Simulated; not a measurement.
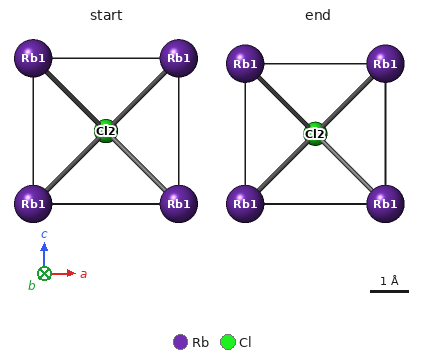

The structure of solid RbCl (set up in Pm-3m) before (left) and after (right) a relaxation, at one scale.

Style: ball-and-stick. Shown: the cell of the calculation, along the b axis.

Case: relaxed at 3 GPa.

Theory: DFT PBEsol, scalar-relativistic, plane waves, PAW. Settings: plane-wave cutoff 420 eV; k-point mesh 6 × 6 × 6; occupations fixed; target pressure 3 GPa; no spin polarisation; cell and atoms relaxed; force threshold 0.001 eV/Å; at most 60 steps.

**What changed between the two?**

Over 4 accepted moves (5 points after the start) the energy rises by 52.0 meV per cell of the calculation. With the target pressure of 3 GPa, the enthalpy E + pV changes by −64.6 meV per cell of the calculation. All forces vanish by symmetry, so only the cell relaxes. Pressure: 0.00 GPa at the start and 3.00 GPa at the end. The SCF was repeated once at an unchanged geometry on a basis and grid sized afresh for the cell, which shifted the energy by 0.1 meV per cell of the calculation at most. No atom moves by more than 0.005 Å relative to the cell. The volume changes by −10.6 %, with a = b = c 3.887 → 3.745 Å (−3.7 %). Among the contacts that change: Rb1–Cl2 3.366 → 3.243 Å. The space group stays Pm-3m (No. 221). The run took roughly 2.8 core-seconds on a shared host.
